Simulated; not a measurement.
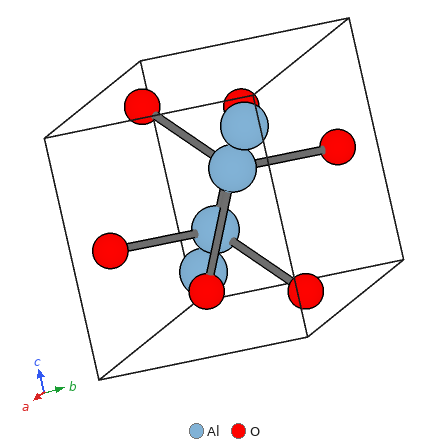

System: interstitial (added H) in Al₂O₃. The picture shows the cell.

The given structure:
```xyz
10
Lattice="2.3869 1.3781 4.3383 -2.3869 1.3781 4.3383 0.0000 -2.7562 4.3383" Properties=species:S:1:pos:R:3 pbc="T T T"
Al    0.0000    0.0000    1.9249
Al    0.0000    0.0000    4.5825
Al    0.0000    0.0000    8.4324
Al    0.0000    0.0000   11.0900
O     0.9266    1.3781    7.5920
O    -0.7302    1.4915    5.4229
O     0.7302   -1.4915    7.5920
O    -1.6567    0.1134    7.5920
O     1.6567   -0.1134    5.4229
O    -0.9266   -1.3781    5.4229
```

How it was computed, with an electronic-structure code: charge states of a point defect in a periodic supercell, each relaxed, energies over the elements' standard states with the Fermi level at the host's valence band top, point-charge and potential alignment terms added, no band filling term, levels over that top; plane waves with PAW datasets; energies extrapolated to zero smearing. Level: PBEsol, allowed.

- host atoms in supercell: 40
- wave cutoff: 420 eV
- k mesh: 2×2×2
- occupations: Gaussian
- smearing width: 0.01 eV
- k shift: (0.5, 0.5, 0.5) (mesh steps)
- start displacement: 0 Å
- defect kind: interstitial
- added element: H
- defect place: (0, 0, 0) (fraction of the host cell vector)
- host gap: 6.03 eV
- static dielectric xx yy zz: (9.72, 9.72, 11.81)

Describe the result: the formation energy of each charge state against the Fermi level.

The stable charge changes at 2.83 eV (+1/0) and 3.79 eV (0/−1) above the valence band top. Of the charges run, the lowest is +1 at the valence band top, 0 at mid-gap and −1 at the conduction band bottom, 6.03 eV higher. With the Fermi level at mid-gap the formation energy is 3.4 eV against the elements' standard states.

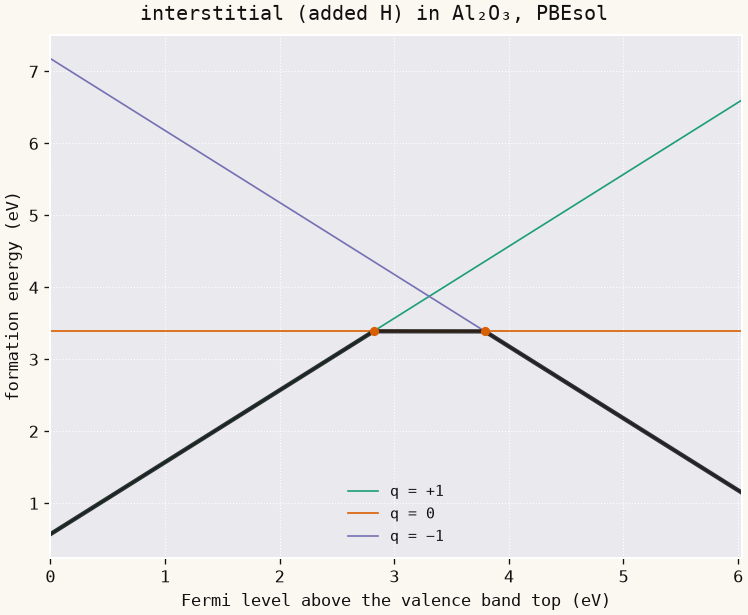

The thick line follows the lowest charge state; the axis spans the host's computed gap.

Limits of the calculation: charged cell in a neutralising background; coarse k mesh; potential alignment in doubt; small supercell; symmetry that the supercell leaves at the site kept.

Wall-clock times: PBEsol single point (40 atoms), 3.5 s on 4 threads of Arm Neoverse N1; PBEsol relaxation (3 runs, 41 atoms), 14 to 24 s each on 4 threads of Intel Xeon Platinum 8259CL (Skylake/Cascade Lake). Launch command: `dft run input.yaml --threads 4 --pin off --max-ram 10240MiB --backend cpu --events-out ev --progress --plain --runs-dir out`. Each time covers all that its run computed. The machines were shared with other jobs. The program was a development build.
